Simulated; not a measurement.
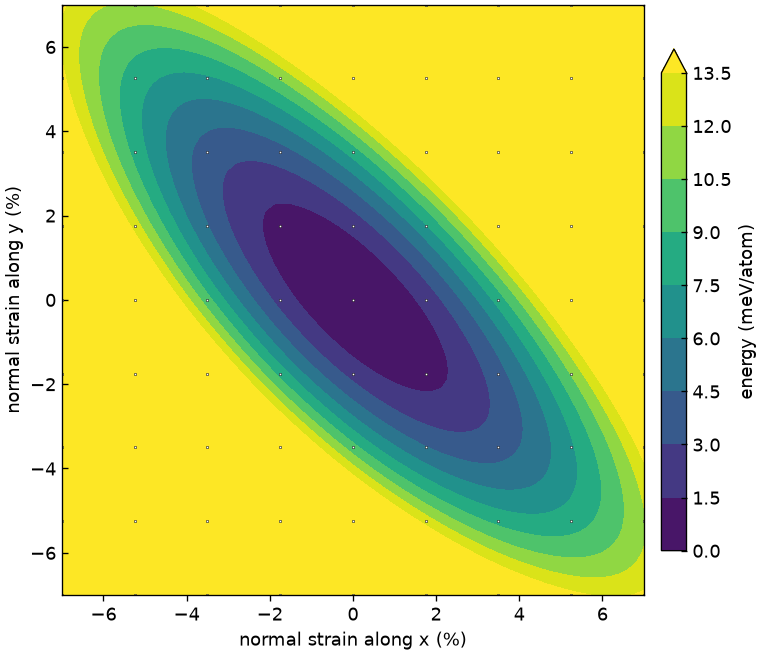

Ti (Fm-3m, No. 225; 1 atom in the cell). The energy is mapped over two homogeneous strains (x, y and z along the cube axes). The first coordinate is: normal strain along x; the second: normal strain along y. Nothing is relaxed (symmetry fixes all fractional coordinates). The grid has 9 × 9 points; 45 points were computed and 36 follow by symmetry. Points are written as (first, second). All energies are given in meV/atom relative to the lowest grid point. The calculation used DFT LDA, scalar-relativistic, plane waves, PAW. Settings: cutoff 520 eV, k-mesh 20×20×20, gaussian smearing 0.15 eV, no spin polarisation.

Drawn: filled contours, dots at the grid points, one colour for all values above the top of the scale. Between grid points the surface is interpolated.

Where is the minimum, and how stiff is the crystal against these two strains (in GPa)?

Answer. The interpolated minimum is at 0.0 % and 0.0 %. Divided by the cell volume of 16.0 Å³, the second derivatives of the energy there are about 146 GPa along the first strain and 146 GPa along the second, with a cross term of about 110 GPa (clamped ions). Round the minimum the valley is strongly tilted: raising normal strain along x shifts the best value of normal strain along y downwards (coupling k₁₂/√(k₁₁k₂₂) about 0.8).

PAW datasets: the set soft_1.

Time and hardware: the run behind this took 3.3 min on one thread of AMD EPYC 9R45 (Zen 5). Launch command: `dft run input.yaml --threads 1 --pin off --max-ram 2048MiB --backend cpu --events-out ev --progress --plain --runs-dir out`. The host was shared, and the program was a development build.
